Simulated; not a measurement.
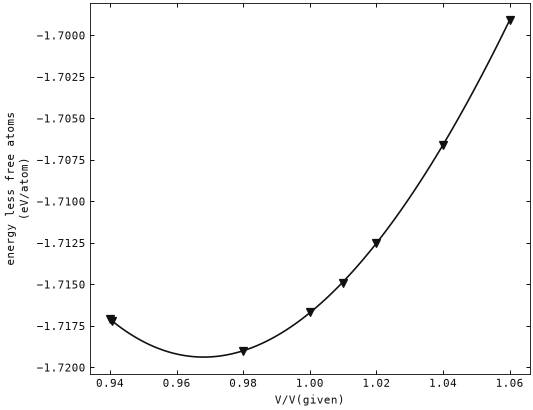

The figure shows the energy less free atoms against V/V(given) for Mg, space group P6_3/mmc (No. 194).

Starting cell:
```cif
data_structure
_symmetry_space_group_name_H-M 'P 1'
_symmetry_Int_Tables_number 1
_cell_length_a 3.2093
_cell_length_b 3.2093
_cell_length_c 5.2103
_cell_angle_alpha 90.000
_cell_angle_beta 90.000
_cell_angle_gamma 120.000
_cell_volume 46.47
loop_
_atom_site_label
_atom_site_type_symbol
_atom_site_fract_x
_atom_site_fract_y
_atom_site_fract_z
_atom_site_occupancy
Mg1 Mg 0.33333 0.66667 0.25000 1
Mg2 Mg 0.66667 0.33333 0.75000 1
```

Computed with an electronic-structure code: periodic Kohn-Sham DFT of a crystal at fixed atoms, scaled to the stated factor times the given cell; pressure positive in compression, energy less spherical unpolarised free atoms. Level: PBEsol.

- method: all-electron LAPW
- relativity: scalar
- k mesh: 12×12×7
- occupations: Fermi–Dirac
- smearing width: 0.08 eV
- basis error target: 0.5 (meV/atom)
- nucleus: Gaussian

V(given) is 23.24 Å³/atom.

From this curve and the settings, what does the calculation give for the pressure at the same points?

The pressure falls from 1.168 GPa at V/V(given) 0.9400 to −2.826 GPa at 1.0600, and changes sign near 0.969.

```tsv
V/V(given)	pressure (GPa)
0.9400	1.168
0.9405	1.145
0.9800	-0.446
1.0000	-1.137
1.0100	-1.456
1.0200	-1.759
1.0400	-2.320
1.0600	-2.826
```

Note: the atomic fractions, and in a volume scan the shape, are frozen while scaling, which makes layered, chain and framework solids too stiff.

Cost: 8 timed runs behind this (inputs of 2 atoms) took 4.2 to 7 s of wall time each (median 5 s), on one thread of Arm Neoverse V2. Launch command: `dft run input.yaml --threads 1 --pin off --max-ram 3072MiB --backend cpu --events-out ev --progress --plain --runs-dir out`. The hosts were shared with other jobs. The program was a development build.
